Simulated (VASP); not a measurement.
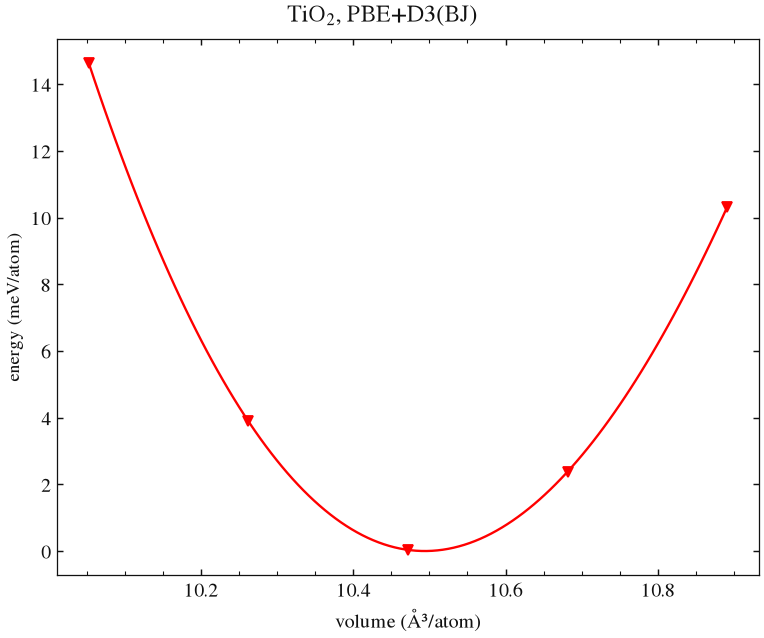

The figure shows the energy against volume for TiO₂, space group P4_2/mnm (No. 136).

Starting cell:
```yaml
crystal:
  lattice:
    - [4.60900, 0.00000, 0.00000]
    - [0.00000, 4.60900, 0.00000]
    - [0.00000, 0.00000, 2.95779]
  atoms:
    - { symbol: Ti, position: [0.00000, 0.00000, 0.50000] }
    - { symbol: Ti, position: [0.50000, 0.50000, 0.00000] }
    - { symbol: O, position: [0.30425, 0.30425, 0.50000] }
    - { symbol: O, position: [0.19575, 0.80425, 0.00000] }
    - { symbol: O, position: [0.80425, 0.19575, 0.00000] }
    - { symbol: O, position: [0.69575, 0.69575, 0.50000] }
```

How it was computed, with VASP 6.6.1: plane-wave DFT, no spin polarisation; energies at scaled volumes of the given cell, shape and fractions fixed, counted from the fit's minimum, third-order Birch-Murnaghan fit. Level: PBE with D3(BJ).

k mesh 6×6×8; occupations Gaussian; smearing width 0.02 eV; potentials VASP PAW PBE potentials, recommended; wave cutoff 520 eV.

From this curve and the settings, what does the calculation give for the pressure at the same points?

The pressure falls from 10.79 GPa at volume 10.05 Å³/atom to −8.29 GPa at 10.89 Å³/atom, and changes sign near 10.48 Å³/atom.

| volume (Å³/atom) | pressure (GPa) |
| --- | --- |
| 10.05 | 10.79 |
| 10.26 | 5.24 |
| 10.47 | 0.25 |
| 10.68 | −4.25 |
| 10.89 | −8.29 |

Note: the atomic fractions, and in a volume scan the shape, are frozen while scaling, which makes layered, chain and framework solids too stiff.

Timing: 6 timed runs behind this (PBE+D3(BJ) equation of state; inputs of 6 atoms) took 16 to 85 s of wall time each (median 17 s), on 2 MPI ranks of Intel Xeon 6975P-C (Granite Rapids). Launch command: `mpirun -np 2 vasp_std > vasp.out`. The hosts were shared with other jobs.
